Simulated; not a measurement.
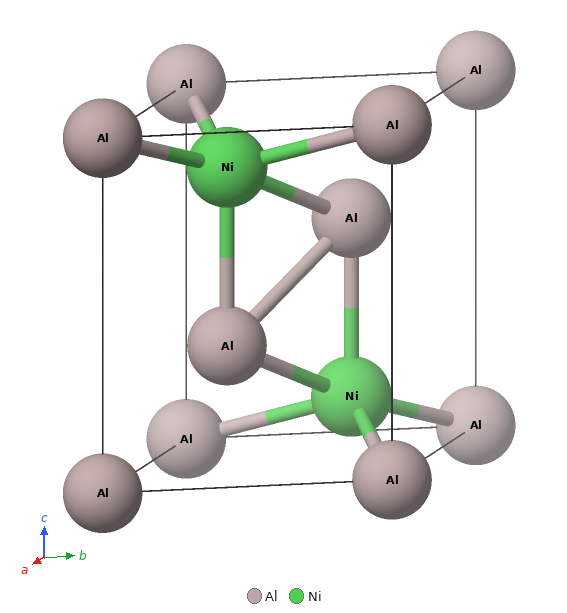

Crystal structure, ball-and-stick style, seen slightly off an axis. Thin lines show the conventional unit cell, with boundary atoms drawn in all their periodic places.

Count the atoms and give the formula.

Answer. Al₃Ni₂. The cell holds 3 Al, 2 Ni, counting shared atoms by their share.

Lattice type?

Answer. Primitive hexagonal lattice; the crystal system is trigonal.

What space-group symmetry does the structure have?

Answer. P-3m1 (No. 164), with Al on 1a, Al on 2d and Ni on 2d.

Provenance: a structure listed in the Materials Project. It is drawn as it came out of a relaxation with DFT PBEsol, scalar-relativistic, plane waves, PAW.

The PBEsol cell relaxation behind this (5 atoms in its input) took 4.5 min of wall time on 2 threads of Arm Neoverse V1, with a peak memory of 1.1 GiB. The host was shared, so the time is rough. The program was a development build.
